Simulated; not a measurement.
WSi$_{2}$: geometry relaxation

- system: WSi$_{2}$ (I4/mmm, 3 atoms in the cell)
- method: DFT PBEsol, scalar-relativistic, plane waves, PAW, no spin polarisation

The structure derives from an entry of the Crystallography Open Database. It belongs to a series of runs on one base structure; here: relaxed at 1 GPa. Figures and captions count atoms from 1; the log counts them from 0 in places.

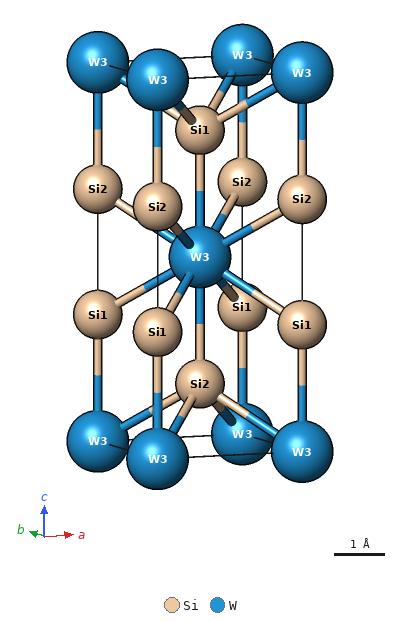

*The structure as given in the input (ball-and-stick view of the cell 2 times as large as that of the calculation, set on its symmetry axes, seen slightly off an axis; atoms are numbered from 1 in the order of the input). An atom can appear more than once, as a periodic image.*

Input file:
```yaml
crystal:
  lattice:
    - [-1.5960361319, 1.5960361319, 3.895142301]
    - [1.5960361319, -1.5960361319, 3.895142301]
    - [1.5960361319, 1.5960361319, -3.895142301]
  atoms:
    - { symbol: Si, position: [0.3344989446, 0.3344989446, 0.0] }
    - { symbol: Si, position: [0.6655010554, 0.6655010554, 0.0] }
    - { symbol: W, position: [0.0, 0.0, 0.0] }
basis:
  ecutwfc: 420
kpoints:
  mp_grid: { grid: [18, 18, 18] }
hamiltonian:
  xc: pbesol
scf:
  occupations: { method: gaussian, width: 0.1 }
output:
  forces: true
  stress: true
  eigenvalues: true
  write_density: true
  write_potential: true
  elf: true
  volumetric_format: npy
relax:
  adjacent_minimum: "off"
  f_tol: 0.008
  max_steps: 50
  cell: { stress_tol: 0.08, p_target: 1.0 }
```

Run on 1 thread of Arm Neoverse V2, 24 GiB of memory available, shared host.

Launched with:
```bash
dft run input.yaml --threads 1 --pin off --max-ram 2560MiB --backend cpu --events-out ev --progress --plain --runs-dir out
```

The program's output:
```
Engine: dft, aarch64-unknown-linux-gnu
Pseudopotentials: kind: paw
Pseudopotential: Si, paw, valence charge 4, recommended cutoff 420 eV (normal), Si.paw
Pseudopotential: W, paw, valence charge 14, recommended cutoff 420 eV (normal), W.paw
Functional definition: PBEsol
  exchange = pbesol_x
  correlation = pbesol_c
Crystal: 3 atoms, lattice volume = 39.689 Å³
Basis set: ecut = 420 eV, 769 PW (Γ), exchange–correlation on 64×64×64 points (8 copies of the dense FFT grid, shifted against one another)
Bands: 15, of which v1, the nominal top of the filled ones, is band 11 counted from 1 (10 counted from 0)
Symmetry: 16 space group operations
Space group: I4/mmm (ITA 139), of the structure as read, at distance tolerance 3.4e-5 Å
k-points: 480 of 5832
Non-local potential: Si, projectors of the file, l = 0: 2, l = 1: 2, l = 2: 2
Non-local potential: W, projectors of the file, l = 0: 3, l = 1: 2, l = 2: 2, l = 3: 1
PAW form: soft (Blöchl's): semilocal exchange-correlation on the pseudo side does not see the compensation charge
PAW frozen core: Si, regenerated for the run's functional, and the local potential with it (the file was generated under x = pbe(κ = 0.804, μ = 0.2195149727645171), c = pbe(β = 0.06672455060314922))
PAW frozen core: W, regenerated for the run's functional, and the local potential with it (the file was generated under x = pbe(κ = 0.804, μ = 0.2195149727645171), c = pbe(β = 0.06672455060314922))
PAW one-centre angular grid: Si, 110 points (default); XC on 64 Gauss nodes
PAW one-centre angular grid: W, 590 points (default); XC on 64 Gauss nodes
Initial density: superposition of atomic densities (neutral atoms: chi_scale 0, normalization atom), corrected by the library's trained network
Initial wavefunctions: pseudopotential atomic-orbital guess
Functional: x = pbesol(κ = 0.804, μ = 0.12345679012345678), c = pbesol(β = 0.046)
SCF iter   1: F=—  HF=-11500.895374 eV  |F-HF|=—  |Δ(HF+E_count)|=         —  Δρ=4.45e-3  dr2=6.10e-3  ethr=1.77e-3  ⟨swp⟩=5.0  Hψ=41646  notcnv=0
preconditioner: auto → Kerker (q_TF=auto, 2.473 Å⁻¹)  [metal: Δε(μ)=0.081 eV  Ē_g=8.238 eV  σ=0.100 eV  W_gap=0.43  n_scr=10 (ndim 8)  ℏωp=22.1 eV  f_vac=0.000  D(μ)=0.17/eV (n_scr^D=0)]
SCF iter   2: F=—  HF=-11500.894484 eV  |F-HF|=—  |Δ(HF+E_count)|=   8.91e-4  Δρ=2.32e-3  dr2=1.07e-3  ethr=2.77e-5  ⟨swp⟩=1.0  Hψ=11041  notcnv=0
SCF iter   3: F=—  HF=-11500.894400 eV  |F-HF|=—  |Δ(HF+E_count)|=   8.37e-5  Δρ=5.84e-4  dr2=8.17e-5  ethr=4.89e-6  ⟨swp⟩=2.0  Hψ=10042  notcnv=0
SCF iter   4: F=—  HF=-11500.894384 eV  |F-HF|=—  |Δ(HF+E_count)|=   1.59e-5  Δρ=6.23e-5  dr2=1.45e-6  ethr=3.71e-7  ⟨swp⟩=2.6  Hψ=10656  notcnv=0
iter 5 did not close the SCF: its close was put off for the readings that it lacked (scf_convergence_deferred on its scf_iter line)
SCF iter   5: F=-11500.894384 eV  HF=-11500.894384 eV  |F-HF|=1.02e-8  |Δ(HF+E_count)|=   3.47e-7  Δρ=9.06e-6  dr2=2.89e-8  ethr=6.60e-9  ⟨swp⟩=2.2  Hψ=10257  notcnv=0
SCF iter   6: F=-11500.894384 eV  HF=-11500.894384 eV  |F-HF|=5.82e-10  |Δ(HF+E_count)|=   3.36e-9  Δρ=1.42e-6  dr2=9.79e-10  ethr=1.31e-10  ⟨swp⟩=5.8  Hψ=40170  notcnv=0
SCF 1 converged in 6 iterations: F = -11500.894384 eV  dr2 = 9.79e-10
  greatest PAW one-centre occupation: 1.000 electrons in one spin orbital (limit 2), on the W atom at site 2 (counted from 0), in its partial waves of l = 0
relax step   1: F+E_penalty+E_count = -11500.89438389 eV  Δ(F+E_penalty+E_count) = +0.000e0 eV  max|allowed force component| = 2.264e-2 eV/Å  Δτ_max = 0.0000 Å  P = +2.358 GPa  Ω = 39.689 Å³  (6 SCF iters, dr2 threshold 1.00e-7 eV, accepted)
Crystal: 3 atoms, lattice volume = 39.984 Å³
Initial density: handed on by an earlier stage of this run
Initial wavefunctions: those handed on with the density
iter 1 solved again at ethr=3.26e-7 eV; its pass at ethr=3.10e-3 eV (dr2=7.17e-5 eV) is discarded
SCF iter   1: F=—  HF=-11500.896990 eV  |F-HF|=—  |Δ(HF+E_count)|=         —  Δρ=3.40e-4  dr2=6.44e-5  ethr=3.26e-7  ⟨swp⟩=2.0  Hψ=43432  notcnv=0
preconditioner: auto → Kerker (q_TF=auto, 2.470 Å⁻¹)  [metal: Δε(μ)=0.079 eV  Ē_g=8.192 eV  σ=0.100 eV  W_gap=0.42  n_scr=10 (ndim 8)  ℏωp=22.0 eV  f_vac=0.000  D(μ)=0.18/eV (n_scr^D=0)]
SCF iter   2: F=—  HF=-11500.896973 eV  |F-HF|=—  |Δ(HF+E_count)|=   1.69e-5  Δρ=1.84e-4  dr2=1.47e-5  ethr=2.93e-7  ⟨swp⟩=1.2  Hψ=7649  notcnv=0
SCF iter   3: F=—  HF=-11500.896967 eV  |F-HF|=—  |Δ(HF+E_count)|=   5.62e-6  Δρ=4.79e-5  dr2=1.00e-6  ethr=6.67e-8  ⟨swp⟩=2.1  Hψ=10211  notcnv=0
SCF iter   4: F=-11500.896967 eV  HF=-11500.896967 eV  |F-HF|=1.29e-8  |Δ(HF+E_count)|=   2.60e-7  Δρ=7.47e-6  dr2=2.20e-8  ethr=1.36e-9  ⟨swp⟩=9.6  Hψ=49095  notcnv=0
SCF 2 converged in 4 iterations: F = -11500.896967 eV  dr2 = 2.20e-8
relax step   2: F+E_penalty+E_count = -11500.89696692 eV  Δ(F+E_penalty+E_count) = -2.583e-3 eV  max|allowed force component| = 1.189e-2 eV/Å  Δτ_max = 0.0007 Å  P = +0.550 GPa  Ω = 39.984 Å³  energy of the carried Pulay correction = -8.760e-5 eV  (4 SCF iters, dr2 threshold 3.00e-7 eV, accepted)
Crystal: 3 atoms, lattice volume = 39.909 Å³
iter 1 solved again at ethr=2.88e-8 eV; its pass at ethr=3.10e-3 eV (dr2=6.33e-6 eV) is discarded
SCF iter   1: F=—  HF=-11500.896635 eV  |F-HF|=—  |Δ(HF+E_count)|=         —  Δρ=9.59e-5  dr2=6.76e-6  ethr=2.88e-8  ⟨swp⟩=2.0  Hψ=43062  notcnv=0
preconditioner: auto → Kerker (q_TF=auto, 2.470 Å⁻¹)  [metal: Δε(μ)=0.080 eV  Ē_g=8.205 eV  σ=0.100 eV  W_gap=0.42  n_scr=10 (ndim 8)  ℏωp=22.0 eV  f_vac=0.000  D(μ)=0.18/eV (n_scr^D=0)]
SCF iter   2: F=—  HF=-11500.896633 eV  |F-HF|=—  |Δ(HF+E_count)|=   2.69e-6  Δρ=4.89e-5  dr2=1.54e-6  ethr=2.88e-8  ⟨swp⟩=1.6  Hψ=8222  notcnv=0
SCF iter   3: F=-11500.896632 eV  HF=-11500.896632 eV  |F-HF|=8.36e-8  |Δ(HF+E_count)|=   5.51e-7  Δρ=1.29e-5  dr2=1.15e-7  ethr=1.36e-9  ⟨swp⟩=6.8  Hψ=44688  notcnv=0
SCF 3 converged in 3 iterations: F = -11500.896632 eV  dr2 = 1.15e-7
relax step   3: F+E_penalty+E_count = -11500.89663205 eV  Δ(F+E_penalty+E_count) = +3.349e-4 eV  max|allowed force component| = 2.426e-3 eV/Å  Δτ_max = 0.0002 Å  P = +0.997 GPa  Ω = 39.909 Å³  energy of the carried Pulay correction = -6.525e-5 eV  (3 SCF iters, dr2 threshold 3.00e-7 eV, accepted)
Initial wavefunctions: pseudopotential atomic-orbital guess (no wavefunctions were taken with the density)
iter 1 solved again at ethr=1.87e-8 eV; its pass at ethr=3.10e-3 eV (dr2=4.12e-6 eV) is discarded
SCF iter   1: F=—  HF=-11500.896701 eV  |F-HF|=—  |Δ(HF+E_count)|=         —  Δρ=5.53e-5  dr2=1.39e-7  ethr=1.87e-8  ⟨swp⟩=3.2  Hψ=62098  notcnv=0
SCF iter   2: F=—  HF=-11500.896698 eV  |F-HF|=—  |Δ(HF+E_count)|=   2.21e-6  Δρ=2.85e-5  dr2=5.03e-8  ethr=6.32e-10  ⟨swp⟩=1.4  Hψ=7489  notcnv=0
SCF iter   3: F=—  HF=-11500.896698 eV  |F-HF|=—  |Δ(HF+E_count)|=   3.14e-8  Δρ=2.76e-6  dr2=7.14e-10  ethr=2.29e-10  ⟨swp⟩=2.2  Hψ=10050  notcnv=0
SCF iter   4: F=-11500.896698 eV  HF=-11500.896698 eV  |F-HF|=2.73e-11  |Δ(HF+E_count)|=  3.64e-10  Δρ=6.55e-7  dr2=3.44e-11  ethr=1.00e-12  ⟨swp⟩=7.1  Hψ=35965  notcnv=0
SCF 4 converged in 4 iterations: F = -11500.896698 eV  dr2 = 3.44e-11
relax step   4: F+E_penalty+E_count = -11500.89669832 eV  Δ(F+E_penalty+E_count) = -6.626e-5 eV  max|allowed force component| = 2.250e-3 eV/Å  Δτ_max = 0.0000 Å  P = +0.999 GPa  Ω = 39.909 Å³  stress off target by 2.15e-2 GPa  SCF on the basis re-selected at this cell (its energy is not comparable with the rows above)  (4 SCF iters)
```

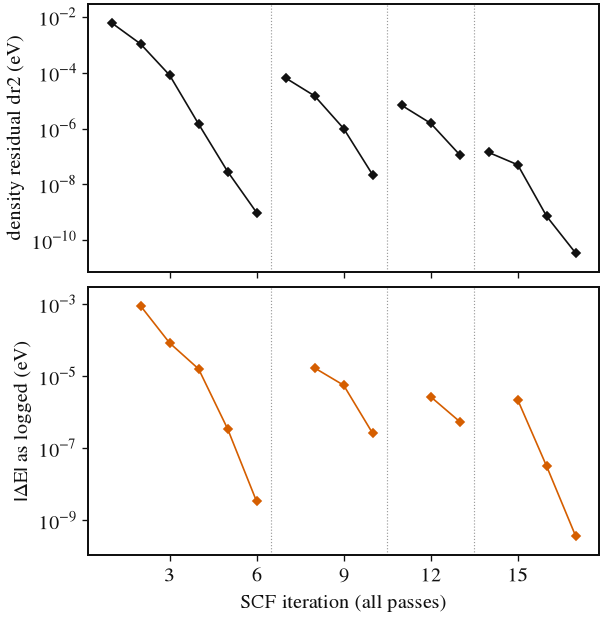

*Convergence of the self-consistent field: density residual dr2 and size of the energy change against the SCF iteration. The dotted lines part the SCF passes of the relaxation: geometry steps, rejected trials and re-solves on a re-selected basis.*

The passes take 6, 4, 3 and 4 iterations.

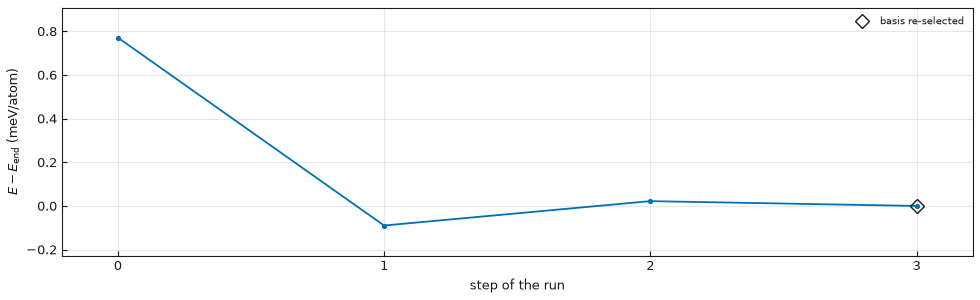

*Progress of the relaxation, step by step (the first geometry is step 0 here and step 1 in the log).*

No atom moves by more than 0.005 Å relative to the cell. After 2 geometry steps the energy has fallen by 0.7 meV per atom. The largest force component goes from 0.023 to 0.0022 eV/Å. Pressure: 2.36 GPa at the start and 1.00 GPa at the end. A last SCF at the same geometry on a re-selected plane-wave basis shifts the energy by next to nothing (0.0 meV per atom).

```
basis re-selected at this cell: Δ(F+E_penalty+E_count) = -6.626e-5 eV, ΔP = +0.002 GPa vs the last step (what re-selecting the basis moved, of the pressure what is left beyond the Pulay correction that the steps carried, after the strain that the cell walked since its last selection, with what the two solves' SCF thresholds leave and, on support functions, any second-order correction that the steps lacked; it is no measure of the basis error at this ecutwfc). This SCF's stress stands 2.15e-2 GPa from its target on what of the cell is left free (relax.cell.stress_tol is 8.00e-2 GPa) and its largest allowed force component is 2.25e-3 eV/Å (relax.f_tol is 8.00e-3 eV/Å): within both
SCF converged after 4 iterations
Free energy (F): -11500.896698 eV
Harris-Foulkes:  -11500.896698 eV  (|F-HF|=2.73e-11)
Internal energy: -11500.895813 eV  (E = F + TS)
E sigma→0 (E₀):  -11500.896255 eV
Entropy (-TS):   -0.000886 eV (-0.295 meV/atom)
Fermi energy:    16.891225 eV
--- Per-component energies (eV) ---
  E_band       = -77.273815
  E_kinetic    = 542.877321
  E_local      = -941.270601  (includes V_loc(G=0)·N_el)
  E_nonlocal   = 53.659176
  E_hartree    = 369.928467
  E_xc         = -380.050075
  E_vxc        = -339.511171  (∫ρ·V_xc dr)
  E_paw        = -9434.370872  (= ΣΔE_a)
  E_vpaw       = -132.885513  (= ΣTr[D̂ρ^β])
  E_aug_tail   = -0.000060  (compensation charges beyond the density's cutoff)
  E_ewald      = -1711.954083
  E_core_change = 0.284913  (= ΣΔE_core)
  E_smearing   = -0.000886  (= −TS)
  E_closure    = 0.000000  (closes the sum)
  Σ components = -11500.896698   (vs F -11500.896698, Δ=0.00e0)
--- Forces (eV/Å), atoms counted from 1 ---
  atom   1  Si     0.00000000     0.00000000     0.00224970
  atom   2  Si     0.00000000    -0.00000000    -0.00224970
  atom   3  W      0.00000000     0.00000000     0.00000000
  max |Σ_I F_I| component: 1.97e-31 eV/Å
--- Stress (GPa, compression-positive) ---
        1.009540       0.000000      -0.000000
        0.000000       1.009540       0.000000
       -0.000000       0.000000       0.978518
  P = ⅓ Tr σ = 0.9992 GPa (9.992 kbar)
--- Band table (eV; the first three rows and the last of 480) ---
  k-point 0: bands = ["-56.8307", "-21.1457", "-21.1080", "-21.1080", "2.7117", "9.9467", "13.1620", "13.4713", "14.0158", "14.0158", "17.5247", "19.7396", "19.7480", "20.0440", "20.0440"]
  k-point 1: bands = ["-56.8302", "-21.1444", "-21.1150", "-21.1141", "2.8135", "10.0403", "12.7902", "13.4963", "13.7464", "14.4045", "17.0054", "19.5844", "20.0696", "20.1195", "20.1457"]
  k-point 2: bands = ["-56.8287", "-21.1405", "-21.1345", "-21.1314", "3.1144", "10.3056", "12.2557", "13.1068", "13.5750", "14.9244", "15.8824", "19.3740", "20.3182", "20.3623", "20.7250"]
  k-point 479: bands = ["-56.8305", "-21.1642", "-21.1093", "-21.1093", "5.0051", "5.7917", "12.9451", "14.2566", "16.0761", "16.0761", "16.3730", "16.3730", "17.7052", "21.4221", "21.9165"]
--- Relaxed structure (3 steps of the walk, 3 accepted, 1 SCFs on fresh bases) ---
  F+E_penalty+E_count = -11500.89669832 eV   max|allowed force component| = 2.250e-3 eV/Å   (the final SCF, on the basis selected at the relaxed cell)
  cell:  # Å, volume = 39.9085 Å³
    - [-1.5987803934559959, 1.5987803934559959, 3.9032647634282673]
    - [1.5987803934559959, -1.5987803934559959, 3.9032647634282673]
    - [1.5987803934559959, 1.5987803934559959, -3.9032647634282673]
  atoms:
    - { symbol: Si, position: [0.33444049399653336, 0.33444049399653336, -1.7888332170464462e-35] }
    - { symbol: Si, position: [0.6655595060034668, 0.6655595060034668, -2.824909418729805e-35] }
    - { symbol: W, position: [-9.278241877557432e-21, -9.278241877557361e-21, 5.043610951869971e-35] }
```

Trajectory as extended XYZ (Å, eV, eV/Å), 4 frames, from step=1 to step=4:
```
3
Lattice="-1.5960 1.5960 3.8951 1.5960 -1.5960 3.8951 1.5960 1.5960 -3.8951" Properties=species:S:1:pos:R:3:forces:R:3 step=1 energy=-11500.89438 pressure_GPa=2.36
Si    0.0000    0.0000    2.6058    0.0000   0.0000  -0.0226
Si    0.0000    0.0000    5.1844    0.0000   0.0000   0.0226
W     0.0000    0.0000    0.0000    0.0000   0.0000   0.0000
3
Lattice="-1.6001 1.6001 3.9044 1.6001 -1.6001 3.9044 1.6001 1.6001 -3.9044" Properties=species:S:1:pos:R:3:forces:R:3 step=2 energy=-11500.89697 pressure_GPa=0.55
Si    0.0000    0.0000    2.6114    0.0000   0.0000   0.0119
Si    0.0000    0.0000    5.1975    0.0000   0.0000  -0.0119
W     0.0000    0.0000    0.0000    0.0000   0.0000   0.0000
3
Lattice="-1.5988 1.5988 3.9033 1.5988 -1.5988 3.9033 1.5988 1.5988 -3.9033" Properties=species:S:1:pos:R:3:forces:R:3 step=3 energy=-11500.89663 pressure_GPa=1.00
Si    0.0000    0.0000    2.6108    0.0000   0.0000   0.0024
Si    0.0000    0.0000    5.1957    0.0000   0.0000  -0.0024
W     0.0000    0.0000    0.0000    0.0000   0.0000   0.0000
3
Lattice="-1.5988 1.5988 3.9033 1.5988 -1.5988 3.9033 1.5988 1.5988 -3.9033" Properties=species:S:1:pos:R:3:forces:R:3 step=4 energy=-11500.89670 pressure_GPa=1.00
Si    0.0000    0.0000    2.6108    0.0000   0.0000   0.0022
Si    0.0000    0.0000    5.1957    0.0000   0.0000  -0.0022
W     0.0000    0.0000    0.0000    0.0000   0.0000   0.0000
```

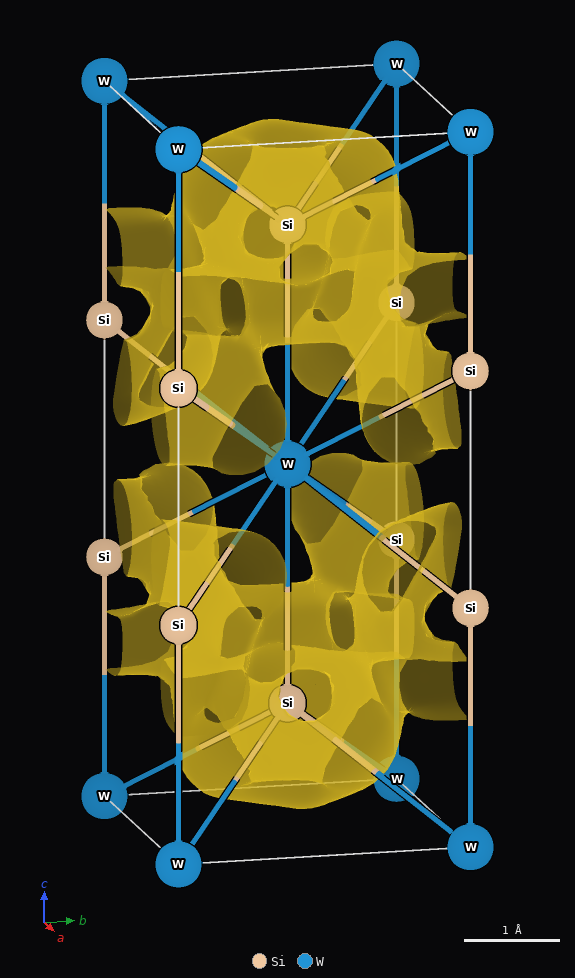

*Isosurface of the ELF at 0.55 (yellow), seen slightly off an axis. Only the valence region is drawn (cores and ρ < 0.01 e/Å³ removed). Sticks mark near contacts. The outline is the cell set on symmetry axes.*

Values along some short contacts: Si–W (2.60 Å): the ELF is about 0.45 at the midpoint. The fields are those of the smooth PAW valence density.

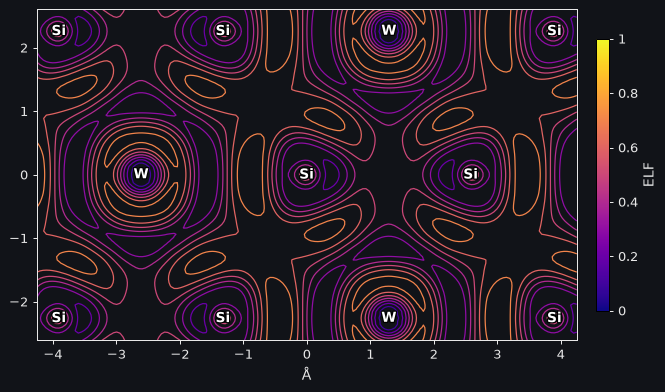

*Electron localisation function on the (110) plane of the conventional cell.*

The section cuts through Si and W sites. Si–W (2.60 Å): the ELF is about 0.45 at the midpoint. The strong features right at W lie inside the PAW spheres (semicore, d or f shells) and say nothing about bonding.

Results in brief:

```csv
quantity,value
outcome,converged
space group (tolerance 0.01 Å),I4/mmm (139)
electrons treated,22
free energy,−11500.8967 eV
Fermi energy,16.891 eV
gap on the k-point mesh,none (metallic)
pressure,1.00 GPa
final volume,39.91 Å³
largest force (length of the vector) at the end,0.002 eV/Å
final cell,"a = 4.511 Å, b = 4.511 Å, c = 4.511 Å, α = 138.48°, β = 138.48°, γ = 60.16°"
wall time,68 s
peak memory,0.56 GiB
```

Spin–orbit coupling is left out, which matters for W.
